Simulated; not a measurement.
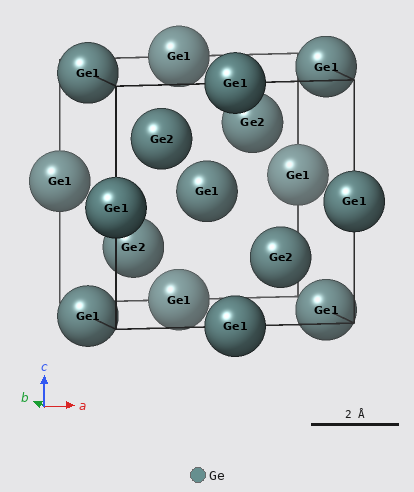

*The structure as given in the input (spheres-only view of the cell 4 times as large as that of the calculation, set on its symmetry axes, seen slightly off an axis; atoms are numbered from 1 in the order of the input).*

**Field-gradient calculation, with input and output: Ge**

System: Ge (2 atoms in the cell).
Method: DFT, PBEsol, PAW with the program's default frozen-core files, scalar-relativistic, no spin polarisation.

The structure derives from an entry of the Crystallography Open Database. It belongs to a series of runs on one base structure; here: volume scaled by 0.99, PAW files. Figures and captions count atoms from 1; the log counts them from 0 in places.

Log:
```
Engine: dft, x86_64-unknown-linux-gnu
Pseudopotentials: kind: paw
Pseudopotential: Ge, paw, valence charge 14, recommended cutoff 420 eV (normal), Ge.paw
Functional definition: PBEsol
  exchange = pbesol_x
  correlation = pbesol_c
Crystal: 2 atoms, lattice volume = 44.819 Å³
Basis set: ecut = 420 eV, 893 PW (Γ), exchange–correlation on 54×54×54 points (8 copies of the dense FFT grid, shifted against one another)
Bands: 18, of which v1, the nominal top of the filled ones, is band 14 counted from 1 (13 counted from 0)
Symmetry: 48 space group operations
Space group: Fd-3m (ITA 227), of the structure as read, at distance tolerance 3.6e-5 Å
k-points: 56 of 1331
Non-local potential: Ge, projectors of the file, l = 0: 2, l = 1: 2, l = 2: 3, l = 3: 1
PAW form: soft (Blöchl's): semilocal exchange-correlation on the pseudo side does not see the compensation charge
PAW frozen core: Ge, regenerated for the run's functional, and the local potential with it (the file was generated under x = pbe(κ = 0.804, μ = 0.2195149727645171), c = pbe(β = 0.06672455060314922))
PAW one-centre angular grid: Ge, 590 points (default); XC on 64 Gauss nodes
Initial density: superposition of atomic densities (neutral atoms: chi_scale 0, normalization atom), corrected by the library's trained network
Initial wavefunctions: pseudopotential atomic-orbital guess
Functional: x = pbesol(κ = 0.804, μ = 0.12345679012345678), c = pbesol(β = 0.046)
SCF iter   1: F=—  HF=-8506.989904 eV  |F-HF|=—  |Δ(HF+E_count)|=         —  Δρ=2.46e-3  dr2=3.13e-3  ethr=1.77e-3  ⟨swp⟩=6.0  Hψ=4816  notcnv=0
preconditioner: auto → Kerker (q_TF=auto, 2.523 Å⁻¹)  [metal: Δε(μ)=0.083 eV  Ē_g=23.401 eV  σ=0.050 eV  W_gap=0.39  n_scr=14 (ndim 8)  ℏωp=29.3 eV  f_vac=0.072  D(μ)=0.05/eV (n_scr^D=0)]
SCF iter   2: F=—  HF=-8506.988622 eV  |F-HF|=—  |Δ(HF+E_count)|=   1.28e-3  Δρ=1.73e-3  dr2=1.71e-3  ethr=1.12e-5  ⟨swp⟩=1.4  Hψ=1482  notcnv=0
SCF iter   3: F=—  HF=-8506.988718 eV  |F-HF|=—  |Δ(HF+E_count)|=   9.66e-5  Δρ=8.98e-4  dr2=1.85e-4  ethr=6.09e-6  ⟨swp⟩=2.0  Hψ=1793  notcnv=0
SCF iter   4: F=—  HF=-8506.988695 eV  |F-HF|=—  |Δ(HF+E_count)|=   2.33e-5  Δρ=4.68e-4  dr2=1.27e-4  ethr=6.60e-7  ⟨swp⟩=2.0  Hψ=1793  notcnv=0
SCF iter   5: F=—  HF=-8506.988613 eV  |F-HF|=—  |Δ(HF+E_count)|=   8.22e-5  Δρ=2.21e-4  dr2=1.32e-5  ethr=4.54e-7  ⟨swp⟩=2.0  Hψ=1793  notcnv=0
SCF iter   6: F=—  HF=-8506.988625 eV  |F-HF|=—  |Δ(HF+E_count)|=   1.24e-5  Δρ=3.64e-5  dr2=3.10e-7  ethr=4.73e-8  ⟨swp⟩=2.0  Hψ=1796  notcnv=0
SCF iter   7: F=—  HF=-8506.988625 eV  |F-HF|=—  |Δ(HF+E_count)|=   2.91e-7  Δρ=1.93e-5  dr2=6.57e-8  ethr=3.57e-10  ⟨swp⟩=8.6  Hψ=6965  notcnv=0
SCF iter   8: F=-8506.988625 eV  HF=-8506.988625 eV  |F-HF|=1.35e-8  |Δ(HF+E_count)|=   5.26e-8  Δρ=5.49e-6  dr2=5.50e-9  ethr=2.35e-10  ⟨swp⟩=7.1  Hψ=5897  notcnv=0
SCF 1 converged in 8 iterations: F = -8506.988625 eV  dr2 = 5.50e-9
  greatest PAW one-centre occupation: 0.998 electrons in one spin orbital (limit 2), on the Ge atom at site 1 (counted from 0), in its partial waves of l = 2
```

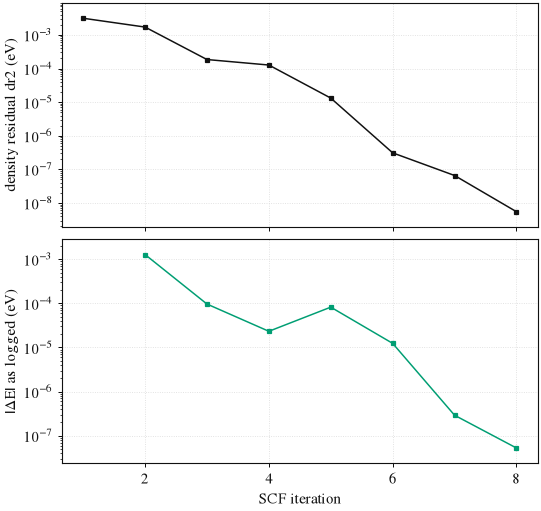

*Convergence of the self-consistent field: density residual dr2 and size of the energy change against the SCF iteration.*

The residual falls at every step.

```
SCF converged after 8 iterations
Free energy (F): -8506.988625 eV
Harris-Foulkes:  -8506.988625 eV  (|F-HF|=1.35e-8)
Internal energy: -8506.988152 eV  (E = F + TS)
E sigma→0 (E₀):  -8506.988389 eV
Entropy (-TS):   -0.000473 eV (-0.237 meV/atom)
Fermi energy:    8.622283 eV
--- Per-component energies (eV) ---
  E_band       = -299.165788
  E_kinetic    = 223.555637
  E_local      = -4929.562466  (includes V_loc(G=0)·N_el)
  E_nonlocal   = 840.561604
  E_hartree    = 2161.484152
  E_xc         = -150.172980
  E_vxc        = -129.777032  (∫ρ·V_xc dr)
  E_paw        = -3958.405125  (= ΣΔE_a)
  E_vpaw       = -626.918541  (= ΣTr[D̂ρ^β])
  E_aug_tail   = 0.000595  (compensation charges beyond the density's cutoff)
  E_ewald      = -2696.285442
  E_core_change = 1.835872  (= ΣΔE_core)
  E_smearing   = -0.000473  (= −TS)
  E_closure    = -0.000000  (closes the sum)
  Σ components = -8506.988625   (vs F -8506.988625, Δ=0.00e0)
--- Forces (eV/Å), atoms counted from 1 ---
  atom   1  Ge     0.00000000     0.00000000    -0.00000000
  atom   2  Ge     0.00000000    -0.00000000    -0.00000000
  max |Σ_I F_I| component: 3.93e-17 eV/Å
--- Stress (GPa, compression-positive) ---
        1.376738       0.000000       0.000000
        0.000000       1.376738       0.000000
        0.000000       0.000000       1.376738
  P = ⅓ Tr σ = 1.3767 GPa (13.767 kbar)
--- PAW observables at the nuclei: V_zz in 10²¹ V/m², potentials from the cell's mean, atoms counted from 1 ---
  atom   1  Ge V_zz =    +0.000000   η = 0.0000   by run symmetry: forbidden
            electrostatic potential = -4321.517322 V   contact ρ = 209848.742469 e/Å³
  atom   2  Ge V_zz =    +0.000000   η = 0.0000   by run symmetry: forbidden
            electrostatic potential = -4321.517322 V   contact ρ = 209848.742469 e/Å³
--- Band table (eV; the first three rows and the last of 56) ---
  k-point 0: bands = ["-16.2492", "-16.2492", "-16.2492", "-16.2122", "-16.2122", "-15.9949", "-15.9949", "-15.9949", "-15.9808", "-15.9808", "-4.2967", "8.5769", "8.5769", "8.5769", "8.6521", "11.1073", "11.1073", "11.1073"]
  k-point 1: bands = ["-16.2543", "-16.2543", "-16.2478", "-16.2052", "-16.2052", "-16.0028", "-16.0028", "-15.9966", "-15.9740", "-15.9740", "-4.1945", "6.8954", "8.3777", "8.3777", "9.5899", "11.3725", "11.3725", "11.5903"]
  k-point 2: bands = ["-16.2628", "-16.2628", "-16.2440", "-16.1919", "-16.1919", "-16.0141", "-16.0141", "-16.0010", "-15.9651", "-15.9651", "-3.8925", "5.0992", "7.9758", "7.9758", "9.4754", "11.8930", "11.8930", "12.9891"]
  k-point 55: bands = ["-16.3004", "-16.2947", "-16.1682", "-16.1369", "-16.1114", "-16.0915", "-16.0822", "-16.0555", "-15.9294", "-15.9241", "-0.6373", "0.1072", "4.3248", "4.9959", "11.7875", "13.2636", "13.6343", "13.7176"]
```

File rho_z.tsv:
```
# z_ang	rho[e/angstrom^3]
# format = dft-planar-average/11
# lattice	0.000000000	2.819309160	2.819309160
# lattice	2.819309160	0.000000000	2.819309160
# lattice	2.819309160	2.819309160	0.000000000
# sites	2
# site	32	2.819309160	2.819309160	2.819309160
# site	32	4.228963740	4.228963740	4.228963740
0.000000	1.411073e-1
0.147671	1.215382e-1
0.295341	1.106942e-1
0.443012	1.055850e-1
0.590682	1.063452e-1
0.738353	1.128110e-1
0.886023	1.254351e-1
1.033694	1.479436e-1
1.181365	1.872131e-1
1.329035	2.611953e-1
1.476706	4.103555e-1
1.624376	6.896574e-1
1.772047	1.086854e0
1.919717	1.419772e0
2.067388	1.455766e0
2.215058	1.201441e0
2.362729	9.126107e-1
2.510400	8.162906e-1
2.658070	9.728666e-1
2.805741	1.280005e0
2.953411	1.480093e0
3.101082	1.357389e0
3.248752	9.834976e-1
3.396423	6.058395e-1
3.544094	3.628534e-1
3.691764	2.376935e-1
3.839435	1.751514e-1
```

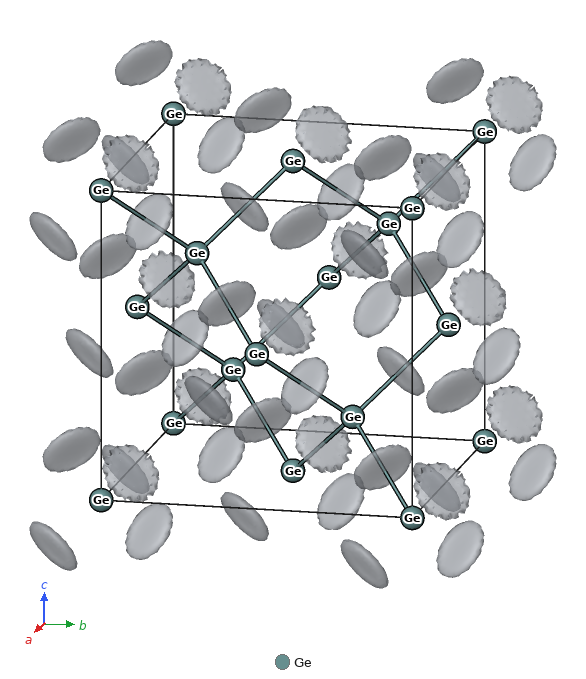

*Isosurface of the electron localisation function at 0.7 (grey), seen slightly off an axis. Only the valence region is drawn (cores and ρ < 0.01 e/Å³ removed). Sticks mark near contacts. The outline is the cell set on symmetry axes.*

Values along some short contacts: The fields are those of the smooth PAW valence density.

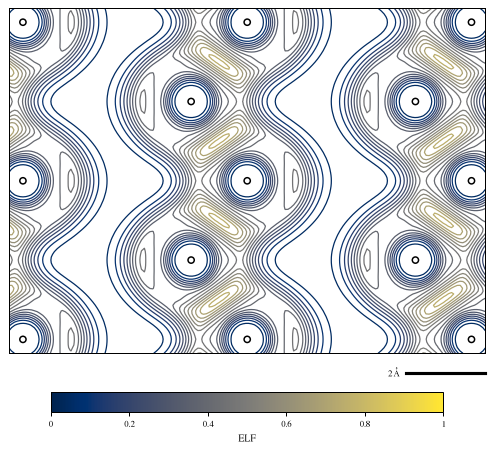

*Electron localisation function on the (101) plane of the conventional cell. Circles mark the nuclei in the plane (Ge).*

The section cuts through Ge sites.

This output came from the following input.

Input file:
```yaml
crystal:
  lattice:
    - [0.0, 2.8193091601, 2.8193091601]
    - [2.8193091601, 0.0, 2.8193091601]
    - [2.8193091601, 2.8193091601, 0.0]
  atoms:
    - { symbol: Ge, position: [0.5, 0.5, 0.5] }
    - { symbol: Ge, position: [0.75, 0.75, 0.75] }
kpoints:
  mp_grid: { grid: [11, 11, 11] }
scf:
  occupations: { method: fermi_dirac, width: 0.05 }
hamiltonian:
  xc: pbesol
  pseudopotentials: { kind: paw }
output:
  forces: true
  stress: true
  eigenvalues: true
  efg: { contact_densities: true }
  write_density: true
  write_potential: true
  elf: true
  volumetric_format: npy
```

Run as:
```bash
dft run input.yaml --threads 1 --pin off --max-ram 3072MiB --backend cpu --events-out ev --progress --plain --runs-dir out
```

Summary:

```tsv
quantity	value
outcome	converged
space group (tolerance 0.01 Å)	Fd-3m (227)
electrons treated	28
free energy	−8506.9886 eV
Fermi energy	8.622 eV
pressure	1.38 GPa
field gradient V_zz (10²¹ V/m²)	zero at all sites
largest force (length of the vector)	under 0.001 eV/Å
hardware	1 thread of Intel Xeon (Sapphire Rapids), 64 GiB of memory available, shared host
wall time	3.4 s
peak memory	0.41 GiB
```
